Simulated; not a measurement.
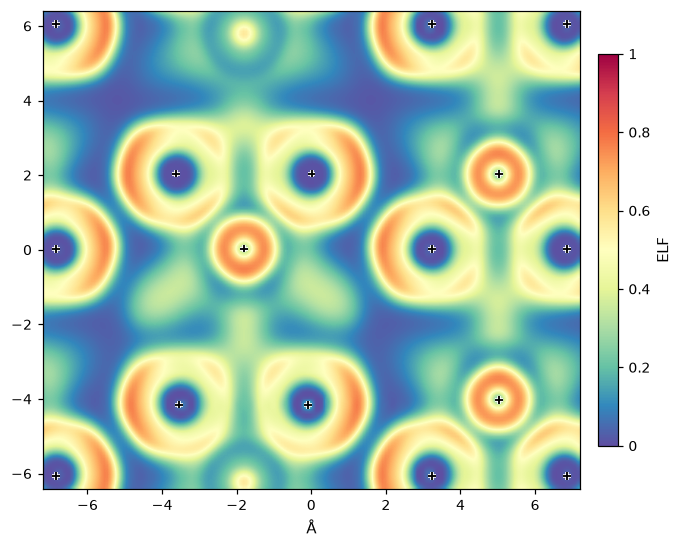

The ELF on a plane through atoms (crosses mark nuclei in the plane).

The calculation used an electronic-structure code, DFT PBE+D3(BJ), scalar-relativistic, plane waves, PAW.

Candidates:
A. CuTe16Mo7 (cell with a defect), a = 6.99 Å, b = 6.99 Å, c = 13.70 Å, α = 90.00°, β = 90.00°, γ = 120.00°. Spin-polarised.
B. HfS2, a = 3.61 Å, b = 3.61 Å, c = 5.77 Å, α = 90.00°, β = 90.00°, γ = 120.00°. Space group P-3m1; a structure from a database of computed crystals, not necessarily the ambient phase.

Which candidate gave the map?

Candidate A: CuTe16Mo7 on the (110) plane of the calculation cell, which holds Te and Mo. Te–Mo (2.72 Å): the ELF is about 0.55 at the midpoint.

Of two timed runs behind this, the shorter needed 49 s of wall time and the longer 3.9 min, on 1 to 4 threads of Arm Neoverse V2 or Intel Xeon 6975P-C (Granite Rapids). Shared hosts; development build.
